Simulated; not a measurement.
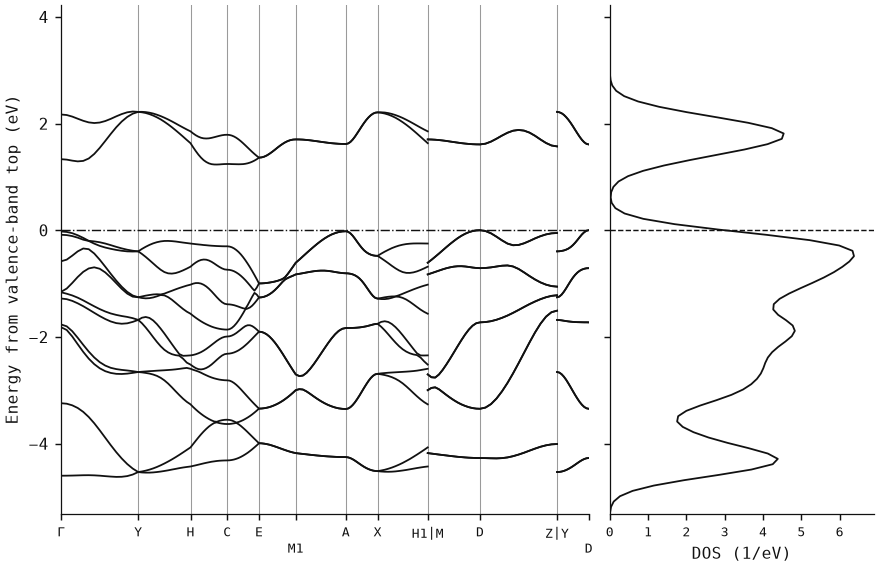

Band structure and density of states. Energies are counted from the top of the valence band. The DOS curve is built from the levels of the k mesh with Gaussians 0.55 eV wide, which also blur the band edges; ripples of that width can come from the mesh.

Calculation on I, space group P2_1/c (No. 14), close to Cmce, 4 atoms in the cell; a = 4.31 Å, b = 4.39 Å, c = 9.79 Å, α = 90.00°, β = 90.00°, γ = 66.76°.

Method: PBEsol, built-in PAW, no spin polarisation, no spin-orbit coupling, 6×6×3 k mesh, 420 eV cutoff.

Metal, semiconductor or insulator, and what is the gap?

A semiconductor. The gap along this path is 1.23 eV and indirect, from the valence-band top at D to the conduction-band bottom between H and C; the smallest direct gap is 1.35 eV, at Γ. At C the lowest conduction band lies only 0.01 eV higher. At A the top valence band lies only 0.02 eV lower.

Where is the tallest peak of the filled states in the window?

Within the window shown, the tallest peak of the filled states lies 0.5 eV under the valence-band top, at about 6.4 states per eV and cell.

Spin-orbit coupling is left out, which matters for I. The PAW data sets were made with another functional. The cell is under a strain of +2 % (shear). LDA, GGA and most meta-GGA functionals understate gaps. In reduced coordinates of the cell that was run, Y is (0, 0.5, 0), H is (0.363, 0.646, 0), C is (0.5, 0.5, 0), E is (0.5, 0.5, 0.5), M1 is (0.637, 0.354, 0.5), A is (0.5, 0, 0.5), X is (0.5, 0, 0), H1 is (0.637, 0.354, 0), M is (0.363, 0.646, 0.5), D is (0, 0.5, 0.5) and Z is (0, 0, 0.5).

Time and hardware: the PBEsol band structure behind this (4 atoms in its input) took 22 s (wall time) on 2 threads of Arm Neoverse V2. Command: `dft run input.yaml --threads 2 --pin off --max-ram 5632MiB --backend cpu --events-out ev --progress --plain --runs-dir out`. The host was shared with other jobs. The program was a development build.
